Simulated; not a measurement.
# Geometry relaxation, with input and output: Al$_{3}$Cu (part 2 of 2)

Continued. System: Al$_{3}$Cu (P4/mmm, 4 atoms in the cell). Method: DFT r2SCAN, scalar-relativistic, plane waves, PAW, no spin polarisation; cutoff 500 eV, 16×16×6 k-mesh, Gaussian smearing of 0.1 eV. The structure derives from a Materials Project entry.

Geometry of the input (Å; fractional positions):
```
2.7784  0.0000  0.0000
0.0000  2.7784  0.0000
0.0000  0.0000  7.5134
Al 0.0000  0.0000  0.5000
Al 0.5000  0.5000  0.2261
Al 0.5000  0.5000  0.7739
Cu 0.0000  0.0000  0.0000
```

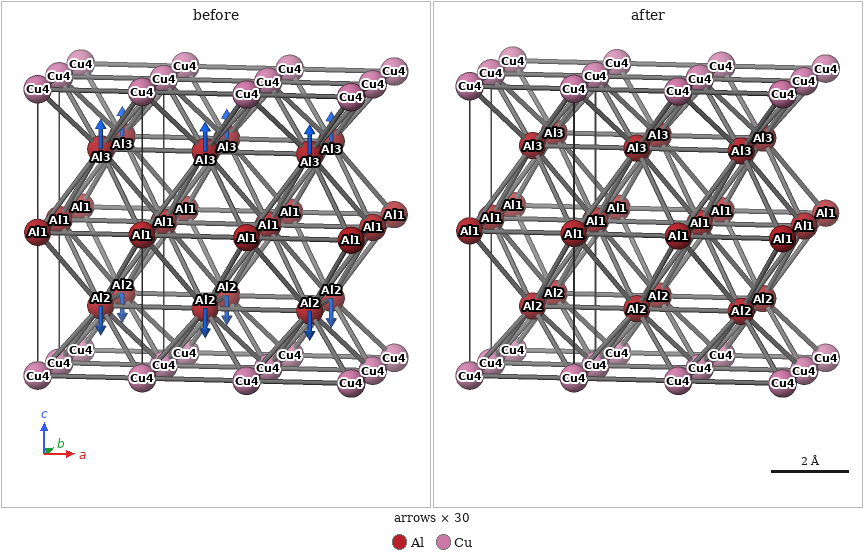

Fig. 1: Before (left) and after (right) the relaxation, at one scale (ball-and-stick view of the cell of the calculation, repeated 3 × 2 × 1, seen slightly off an axis). The blue arrows give the displacements (without the part carried along by the change of the cell), magnified 30 times. Over 2 geometry steps the energy falls by 1.7 meV per atom. The largest force component goes from 0.15 to 0.0012 eV/Å. Pressure: 0.49 GPa at the start and −0.02 GPa at the end. The largest moves relative to the cell, 0.026 Å, are those of Al2 and Al3. Cu stays in place. The volume changes by +0.7 %, with a = b 2.778 → 2.774 Å (−0.2 %), c 7.513 → 7.592 Å (+1.0 %). Among the contacts that change: Al1–Al2 2.845 → 2.878 Å, Al2–Cu4 2.597 → 2.589 Å, Al1–Al1 2.778 → 2.774 Å, Cu4–Cu4 2.778 → 2.774 Å. The space group stays P4/mmm (No. 123). A last SCF at the same geometry on a re-selected plane-wave basis shifts the energy by next to nothing (0.0 meV per atom). (Atoms are counted from 1 in the order of the input.)

```
basis re-selected at this cell: Δ(F+E_penalty+E_count) = -5.695e-5 eV, ΔP = +0.001 GPa vs the last step (what re-selecting the basis moved, of the pressure what is left beyond the Pulay correction that the steps carried, after the strain that the cell walked since its last selection, with what the two solves' SCF thresholds leave and, on support functions, any second-order correction that the steps lacked; it is no measure of the basis error at this ecutwfc). This SCF's stress stands 2.63e-2 GPa from its target on what of the cell is left free (relax.cell.stress_tol is 5.00e-2 GPa) and its largest allowed force component is 1.22e-3 eV/Å (relax.f_tol is 5.00e-3 eV/Å): within both
SCF converged after 6 iterations
Free energy (F): -8252.835697 eV
Harris-Foulkes:  -8252.835697 eV  (|F-HF|=4.18e-11)
Internal energy: -8252.828119 eV  (E = F + TS)
E sigma→0 (E₀):  -8252.831908 eV
Entropy (-TS):   -0.007577 eV (-1.894 meV/atom)
Fermi energy:    10.342130 eV
--- Per-component energies (eV) ---
  E_band       = -475.980141
  E_kinetic    = 370.778327
  E_local      = -7552.188889  (includes V_loc(G=0)·N_el)
  E_nonlocal   = 420.312310
  E_hartree    = 3494.199073
  E_xc         = -195.468814
  E_vxc        = -220.851545  (∫ρ·V_xc dr)
  E_paw        = -3094.325235  (= ΣΔE_a)
  E_vpaw       = -495.543893  (= ΣTr[D̂ρ^β])
  E_aug_tail   = 0.000145  (compensation charges beyond the density's cutoff)
  E_vtau       = 13.115685  (kinetic-family band-sum trace: ∫τ·v_τ [+ j·A + Jᵃ·Aᵃ] dr)
  E_ewald      = -1695.653603
  E_core_change = -0.481432  (= ΣΔE_core)
  E_smearing   = -0.007577  (= −TS)
  E_closure    = 0.000000  (closes the sum)
  Σ components = -8252.835697   (vs F -8252.835697, Δ=0.00e0)
--- Forces (eV/Å), atoms counted from 1 ---
  atom   1  Al     0.00000000    -0.00000000     0.00000000
  atom   2  Al    -0.00000000     0.00000000    -0.00122270
  atom   3  Al    -0.00000000     0.00000000     0.00122270
  atom   4  Cu     0.00000000     0.00000000     0.00000000
  max |Σ_I F_I| component: 6.51e-19 eV/Å
--- Stress (GPa, compression-positive) ---
       -0.016390       0.000000       0.000000
        0.000000      -0.016390       0.000000
        0.000000       0.000000      -0.026294
  P = ⅓ Tr σ = -0.0197 GPa (-0.197 kbar)
--- Band table (eV; the first three rows and the last of 180) ---
  k-point 0: bands = ["-107.2212", "-63.0743", "-62.9956", "-62.9956", "-1.5996", "0.9439", "1.2881", "5.6503", "5.7092", "6.5966", "6.5966", "6.9945", "8.3275", "10.8759", "16.9797", "17.4797", "17.4797", "18.6224"]
  k-point 1: bands = ["-107.2212", "-63.0743", "-62.9956", "-62.9956", "-1.5235", "0.2860", "2.0739", "5.6156", "5.6504", "6.5966", "6.5966", "6.9945", "7.6788", "11.7405", "16.9786", "17.5526", "17.5526", "18.5940"]
  k-point 2: bands = ["-107.2212", "-63.0743", "-62.9956", "-62.9956", "-1.2968", "-0.3786", "3.1083", "5.1768", "5.6504", "6.5966", "6.5966", "6.8679", "6.9945", "13.3405", "16.9763", "17.6036", "17.7696", "17.7696"]
  k-point 179: bands = ["-107.2184", "-63.0705", "-63.0157", "-63.0157", "4.7398", "5.4563", "5.4563", "6.3117", "7.3743", "8.3549", "8.3549", "8.5216", "8.5216", "9.7954", "9.8057", "10.9417", "12.2931", "13.7380"]
--- Relaxed structure (3 steps of the walk, 3 accepted, 1 SCFs on fresh bases) ---
  F+E_penalty+E_count = -8252.83569682 eV   max|allowed force component| = 1.223e-3 eV/Å   (the final SCF, on the basis selected at the relaxed cell)
  cell:  # Å, volume = 58.4107 Å³
    - [2.7737808632819725, 0.0, 0.0]
    - [0.0, 2.7737808632819725, 0.0]
    - [0.0, 0.0, 7.591863110541034]
  atoms:
    - { symbol: Al, position: [-1.6246362965581905e-36, 4.3323634574885075e-36, 0.49999999999999994] }
    - { symbol: Al, position: [0.5, 0.5, 0.22264300098353731] }
    - { symbol: Al, position: [0.5, 0.5, 0.7773569990164627] }
    - { symbol: Cu, position: [-6.22777247013973e-35, -4.3323634574885075e-36, 0.0] }
```

Trajectory as extended XYZ (Å, eV, eV/Å), 4 frames, from step=1 to step=4:
```
4
Lattice="2.7784 0.0000 0.0000 0.0000 2.7784 0.0000 0.0000 0.0000 7.5134" Properties=species:S:1:pos:R:3:forces:R:3 step=1 energy=-8252.82902 pressure_GPa=0.49
Al    0.0000    0.0000    3.7567    0.0000   0.0000   0.0000
Al    1.3892    1.3892    1.6989    0.0000   0.0000  -0.1544
Al    1.3892    1.3892    5.8145    0.0000   0.0000   0.1544
Cu    0.0000    0.0000    0.0000    0.0000   0.0000   0.0000
4
Lattice="2.7760 0.0000 0.0000 0.0000 2.7760 0.0000 0.0000 0.0000 7.6042" Properties=species:S:1:pos:R:3:forces:R:3 step=2 energy=-8252.83535 pressure_GPa=-0.38
Al    0.0000    0.0000    3.8021    0.0000   0.0000   0.0000
Al    1.3880    1.3880    1.6941    0.0000   0.0000  -0.0144
Al    1.3880    1.3880    5.9100    0.0000   0.0000   0.0144
Cu    0.0000    0.0000    0.0000    0.0000   0.0000   0.0000
4
Lattice="2.7738 0.0000 0.0000 0.0000 2.7738 0.0000 0.0000 0.0000 7.5919" Properties=species:S:1:pos:R:3:forces:R:3 step=3 energy=-8252.83564 pressure_GPa=-0.02
Al    0.0000    0.0000    3.7959    0.0000   0.0000   0.0000
Al    1.3869    1.3869    1.6903    0.0000   0.0000  -0.0010
Al    1.3869    1.3869    5.9016    0.0000   0.0000   0.0010
Cu    0.0000    0.0000    0.0000    0.0000   0.0000   0.0000
4
Lattice="2.7738 0.0000 0.0000 0.0000 2.7738 0.0000 0.0000 0.0000 7.5919" Properties=species:S:1:pos:R:3:forces:R:3 step=4 energy=-8252.83570 pressure_GPa=-0.02
Al    0.0000    0.0000    3.7959    0.0000   0.0000   0.0000
Al    1.3869    1.3869    1.6903    0.0000   0.0000  -0.0012
Al    1.3869    1.3869    5.9016    0.0000   0.0000   0.0012
Cu    0.0000    0.0000    0.0000    0.0000   0.0000   0.0000
```

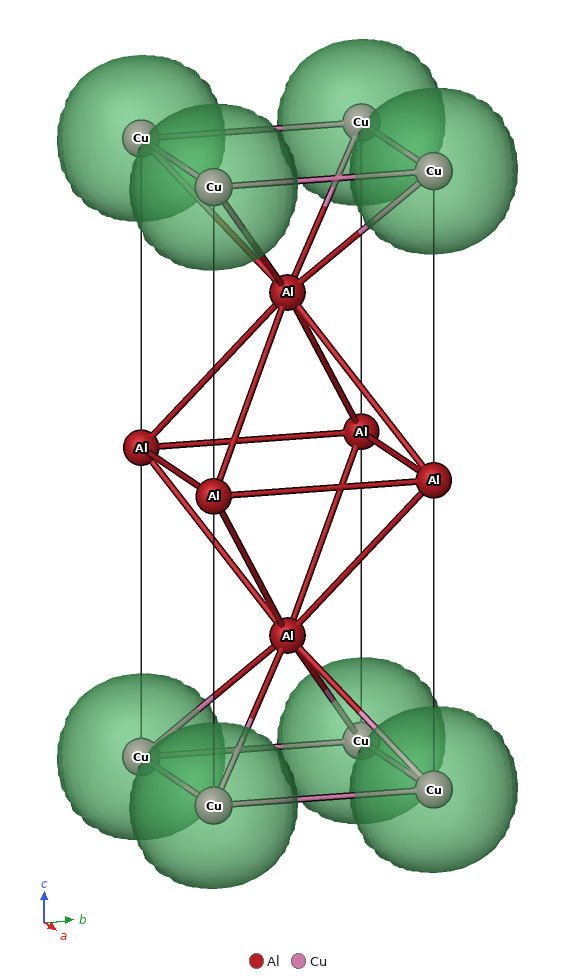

Fig. 2: Isosurface of the valence pseudo-density at 0.4 e/Å³ (green), seen slightly off an axis. Sticks mark near contacts. The outline is the cell set on symmetry axes. At this value the density breaks into separate islands; it holds about 60 % of the electrons treated as valence (semicore included). It is pinched off along the Al–Cu (2.59 Å), Al–Al (2.77 Å), Cu–Cu (2.77 Å) and Al–Al (2.88 Å) contacts. On the grid the lowest density along these lines, outside the cores, is 0.23 e/Å³ (Al–Cu, 2.59 Å), 0.22 e/Å³ (Al–Al, 2.77 Å), 0.22 e/Å³ (Cu–Cu, 2.77 Å) and 0.2 e/Å³ (Al–Al, 2.88 Å). The fields are those of the smooth PAW valence density.

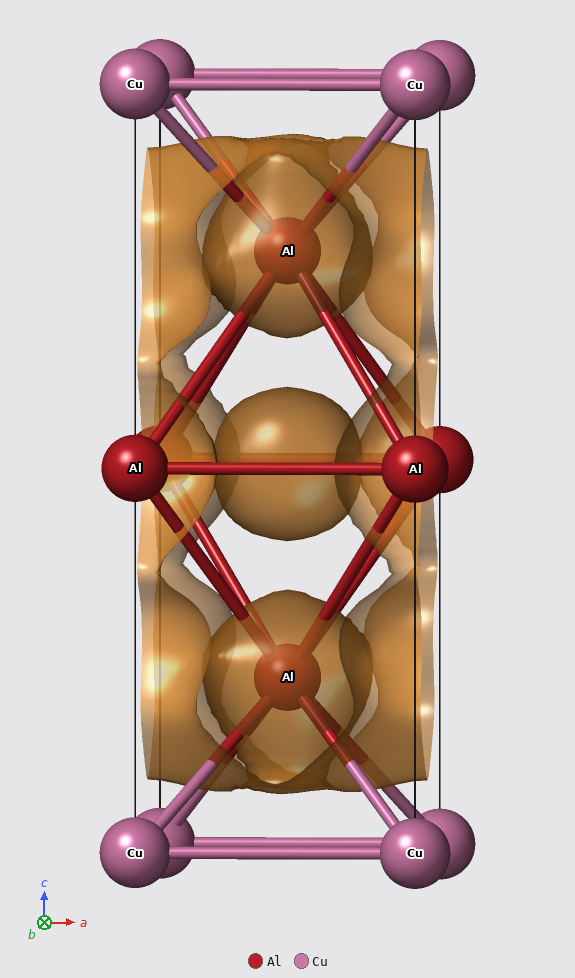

Fig. 3: Isosurface of the electron localisation function at 0.45 (orange), seen at an oblique angle. Only the valence region is drawn (cores and ρ < 0.01 e/Å³ removed). Sticks mark near contacts. The outline is the cell set on symmetry axes. Values along some short contacts: Al–Cu (2.59 Å): the ELF is about 0.45 at the midpoint (metallic bonding. Al–Al (2.77 Å): the ELF peaks at about 0.65 between the atoms.

Summary:

- outcome: converged
- space group (tolerance 0.01 Å): P4/mmm (123)
- electrons treated: 28
- free energy: −8252.8357 eV
- Fermi energy: 10.342 eV
- gap on the k-point mesh: none (metallic)
- pressure: −0.02 GPa
- final volume: 58.41 Å³
- largest force (length of the vector) at the end: 0.001 eV/Å
- final cell: a = 2.774 Å, b = 2.774 Å, c = 7.592 Å, α = 90.00°, β = 90.00°, γ = 90.00°
- hardware: 1 thread of Oxide Virtual Turin-like (Zen 5), 32 GiB of memory available, shared host
- wall time: 98 s
- peak memory: 0.69 GiB
